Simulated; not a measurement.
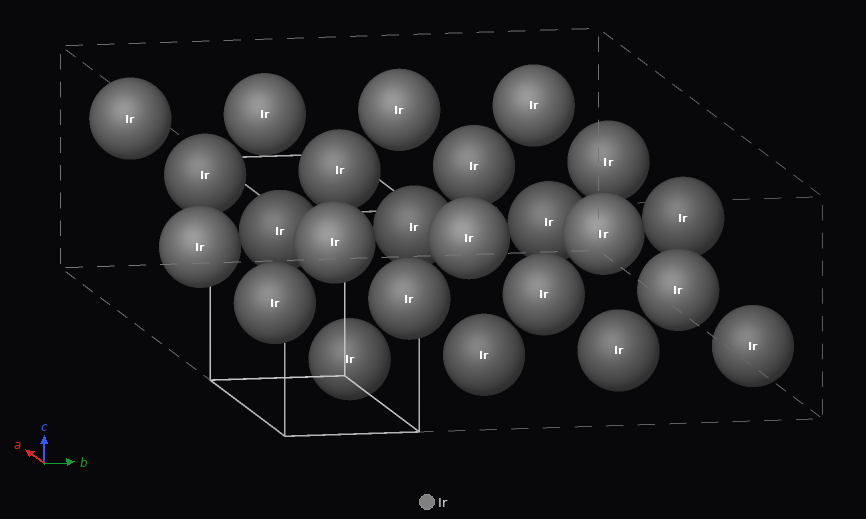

The crystal in a spheres-only representation, seen from a general direction. One simulation cell is drawn solid; the view covers 3×4×1 cells.

The run was set up as follows:
```yaml
crystal:
  lattice:
    - [2.531267663, 0.0, 0.0]
    - [-1.2656338315, 2.1921420999, 0.0]
    - [0.0, 0.0, 4.8192732]
  atoms:
    - { symbol: Ir, position: [0.6666666667, 0.3333333333, 0.75] }
    - { symbol: Ir, position: [0.3333333333, 0.6666666667, 0.25] }
basis:
  ecutwfc: 500
kpoints:
  mp_grid: { grid: [18, 18, 12] }
hamiltonian:
  xc: r2scan
scf:
  occupations: { method: gaussian, width: 0.15 }
output:
  forces: true
  stress: true
  eigenvalues: true
```
Run as:
```sh
dft run input.yaml --threads 1 --pin off --max-ram 2560MiB --backend cpu --events-out ev --progress --plain --runs-dir out
```

The calculation used DFT r2SCAN, scalar-relativistic, plane waves, PAW, with plane waves up to 500 eV, 18×18×12 k-mesh, Gaussian smearing of 0.15 eV, no spin polarisation.

> What is the electronic character?

No gap: in this calculation bands cross the Fermi level.

> Would the cell expand or shrink if it could?

The computed pressure is 42.9 GPa (compressed: it would expand). The stress isn't hydrostatic: its largest component is 71.8 GPa in size.

The model was built from a structure listed in the Materials Project. The cell was then strained or its atoms displaced on purpose. A calculation with the program used it as input.

At this level of theory the run's own cell isn't at rest (compressed, at 43 GPa), so its distances can differ from those at equilibrium, the more so the softer the solid.

Time and hardware: the r2SCAN single point behind this (2 atoms in its input) needed 24 s (wall time) on one thread of Arm Neoverse N1, with a peak memory of 0.46 GiB. The host was shared, and the program was a development build.
